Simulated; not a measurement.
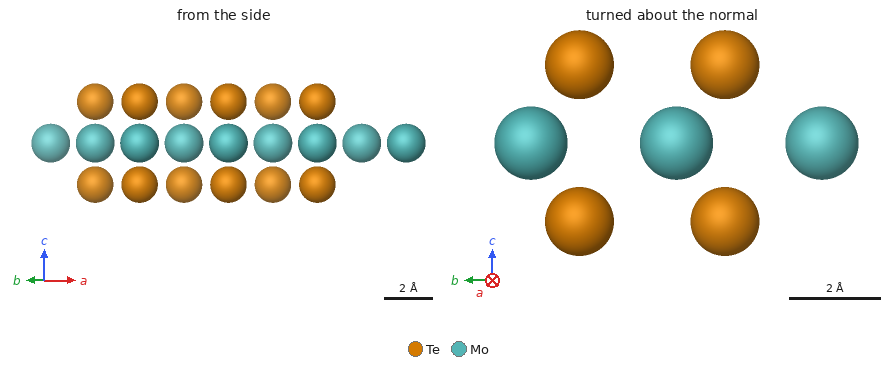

A spheres-only picture of a periodic sheet, seen from the side and turned about the normal. The surface normal points up in side views; the vacuum is left out. 3×2 cells are drawn in the plane, with atoms at the edges repeated.

The cell holds 2 Te, 1 Mo.

> Which species face the vacuum on either side?

The top face ends in Te, the bottom face in Te. The two faces are alike.

> How far does the slab extend along the normal?

About 3.5 Å from the lowest to the highest atom.

> What is the order of the atomic planes, starting from the top?

Three planes: Te / Mo / Te.

The initial geometry was a structure listed in the Materials Project. It was relaxed with DFT r2SCAN, scalar-relativistic, plane waves, PAW under a constraint or pressure on the cell, so some stress remains.

Run time: the r2SCAN cell relaxation behind this (3 atoms in its input) needed 4.5 min on one thread of Intel Xeon at 2.5 GHz (Skylake/Cascade Lake), with a peak memory of 0.96 GiB. The host was shared, so the time is rough. The program was a development build.
